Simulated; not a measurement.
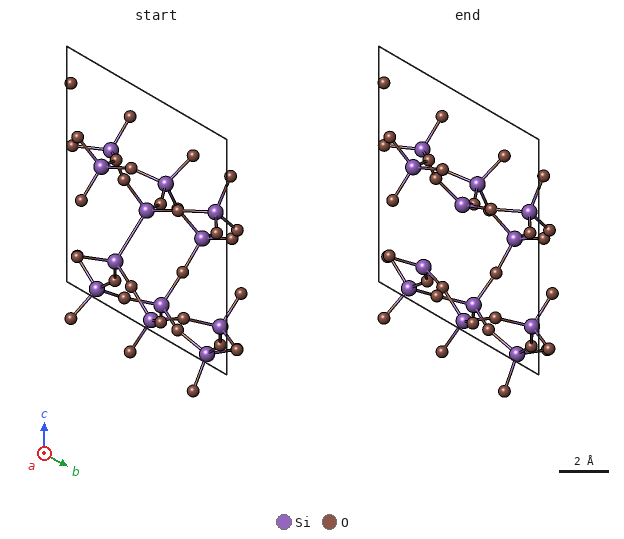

The structure of a defect cell of composition Si₁₂O₂₃ (cell charge +1) before (left) and after (right) a relaxation, at one scale.

Style: ball-and-stick. Shown: the cell of the calculation (origin shifted), along the a axis.

Case: O vacancy (site a), charge +1, atoms relaxed at the host's cell.

Level of theory: DFT PBE, scalar-relativistic, plane waves, PAW. Set-up: plane-wave cutoff 420 eV; k-point mesh 2 × 2 × 2; occupations gaussian; smearing width 0.01 eV; collinear spin; atoms relaxed in a fixed cell; force threshold 0.025 eV/Å; at most 45 steps.

> Summarise the run.

The atom that moves furthest is a Si atom (0.28 Å along [1 2 3]). Largest moves by element: Si 0.28 Å, O 0.09 Å. The cell stays as it was. Some distances before and after: Si–Si 2.484 → 3.042 Å, O–Si 1.647 → 1.602 Å, O–Si 1.630 → 1.658 Å, O–Si 1.628 → 1.615 Å. Among the angles between lasting bonds that change: O–Si–O 107.6° → 115.2°, O–Si–O 106.6° → 114.2°, O–Si–O 107.3° → 114.7°. After 7 accepted moves (8 points after the start) the energy has fallen by 0.642 eV per cell of the calculation. The largest force component goes from 1.7 to 0.0036 eV/Å. The line search rejected the trial step at point 4 of the run, counted from 0. The run took of the order of 13 core-minutes on a shared host.

Limits of the set-up: the cell is charged, on a uniform background, and energies carry no finite-size correction.
